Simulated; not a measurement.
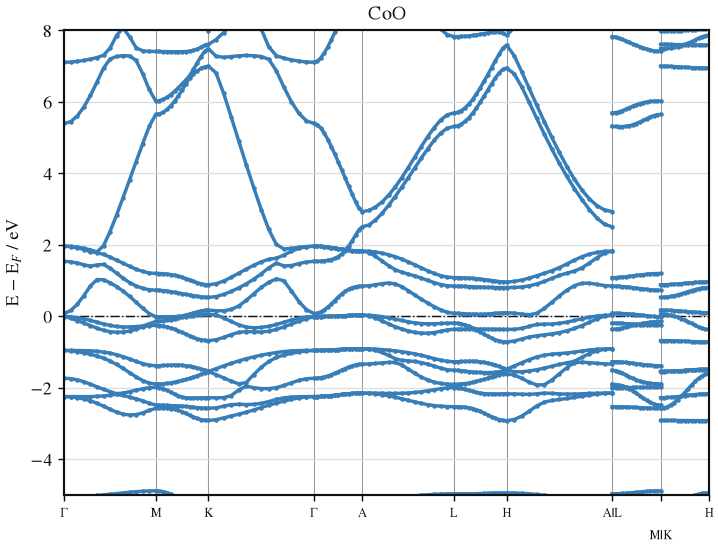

Band structure of CoO, space group P3m1 (No. 156), 4 atoms in the cell (a = 3.198 Å, c = 5.229 Å (hexagonal axes)). Computed with an electronic-structure code: PBEsol, built-in PAW, collinear spin, no spin-orbit coupling, 10×10×5 k mesh, 420 eV cutoff, Fermi-Dirac smearing of 0.05 eV. Energies are counted from the Fermi level.

A metal: bands cross the Fermi level along this path. At L the nearest levels lie 0.19 eV below and 0.08 eV above the Fermi level.

The run ends antiferromagnetic, with site moments up to 2.09 μB. Semilocal functionals often make such compounds metallic where correlation or magnetic order opens a gap, which also shifts bond lengths. The magnetic state is the one that this start led to; another may lie lower. The PAW data sets were made with another functional. The cell is at −10 GPa in this functional. Most measured crystals of this composition in the Crystallography Open Database have another space group (No. 225).

Cost: a run of the PBEsol band structure behind this (4 atoms in its input) took 52 s of wall time on one thread of Intel Xeon at 2.3 GHz, with a peak memory of 0.49 GiB. The host was shared, and the program was a development build.
